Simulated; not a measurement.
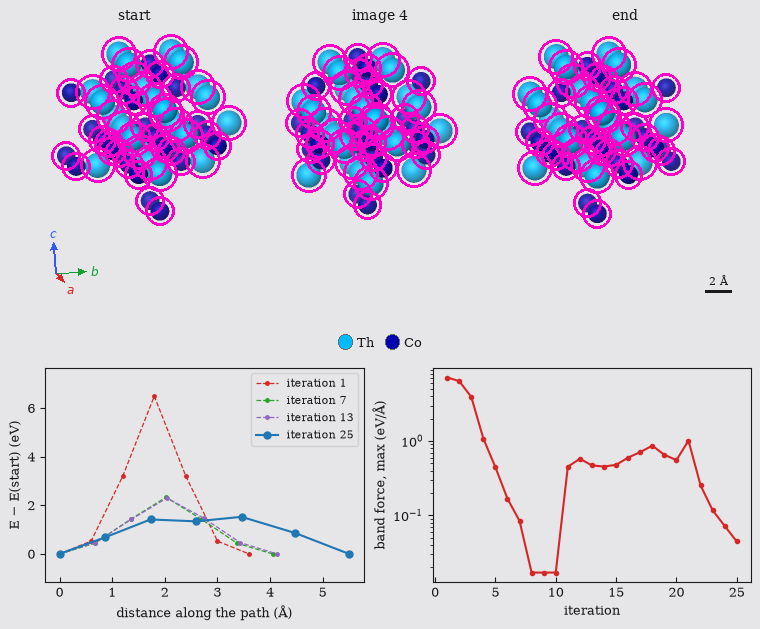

A nudged-elastic-band calculation for a 4-atom cell of ThCo (set up in Cmcm). Images are numbered from 0 (start) to 6 (end). The plot follows the band through its iterations. A spheres-only model of the atoms within 6.3 Å of the middle of the path, seen slightly off an axis. The atoms that move most are ringed.

Theory: DFT, LDA, PAW with the program's default frozen-core files, scalar-relativistic. Run with plane-wave cutoff 420 eV; k-point mesh 6 × 6 × 6; Fermi-Dirac smearing 0.05 eV; spin collinear; 5 movable images; climbing image.

### How did the profile develop, and is the result final?

The result isn't final. The run hit its time limit after 25 iterations, unconverged. The largest component of the band force went from 7.2 to 0.044 eV/Å. The barrier read from it is provisional, though the highest image hardly moved in the last two iterations. The first iteration put the highest image at 6.49 eV. The two ends have the same energy, and the highest point, image 4, lies 1.53 eV above the start. The profile has 2 maxima (images 2, 4) with a dip at image 3 (+1.34 eV), which on an unconverged band is provisional.

Run time: the run behind this (4 atoms in its input) was stopped at its time limit after 60 min of wall time on 4 threads of Intel Xeon Platinum 8488C (Sapphire Rapids), with a peak memory of 3.9 GiB. The host was shared with other jobs. The program was a development build.
